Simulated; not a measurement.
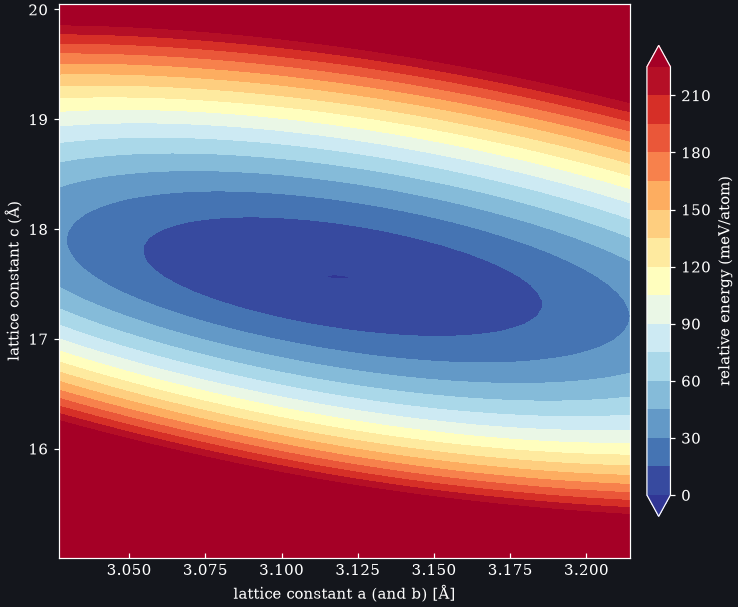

Energy landscape of WS₂ (R3m, No. 160; 3 atoms in the cell). 
- The energy is mapped over the lattice constants a and c of the conventional cell.
- The first coordinate is: lattice constant a (and b); the second: lattice constant c.
- Nothing is relaxed (fractional coordinates fixed).
- The scan uses a 5 × 5 grid.
- Points are written as (first, second).
- Energies: meV/atom, counted from the lowest grid point.
- The band gap closes in part of the range.
- Method: DFT PBEsol+D3(BJ), scalar-relativistic, plane waves, PAW. Settings: cutoff 420 eV, k-mesh 12×12×12, gaussian smearing 0.05 eV, no spin polarisation.

The picture shows filled contours, one colour for all values above the top of the scale. Between grid points the surface is interpolated. 

Q: What does the map say about the system?

A: The lowest grid point is at (3.121 Å, 17.53 Å). It is the only kind of minimum in the scanned range. The highest grid point, (3.027 Å, 15.00 Å), lies 687 meV/atom above the lowest.

The values on the grid:

| lattice constant c ↓, lattice constant a (and b) → | 3.027 | 3.074 | 3.121 | 3.167 | 3.214 |
| --- | --- | --- | --- | --- | --- |
| 20.05 | 263 | 276 | 307 | 352 | 411 |
| 18.79 | 75 | 71 | 85 | 117 | 163 |
| 17.53 | 42 | 10 | 0 | 9 | 36 |
| 16.27 | 222 | 151 | 105 | 82 | 79 |
| 15.00 | 687 | 561 | 464 | 394 | 348 |

Each point was launched as `dft run input.yaml --threads 1 --pin off --max-ram 2048MiB --backend cpu --events-out ev --progress --plain --runs-dir out`. The whole map (25 points run) took 14 min on 1 thread of Arm Neoverse N1, with other jobs on the host.

PAW datasets: the set soft_1.
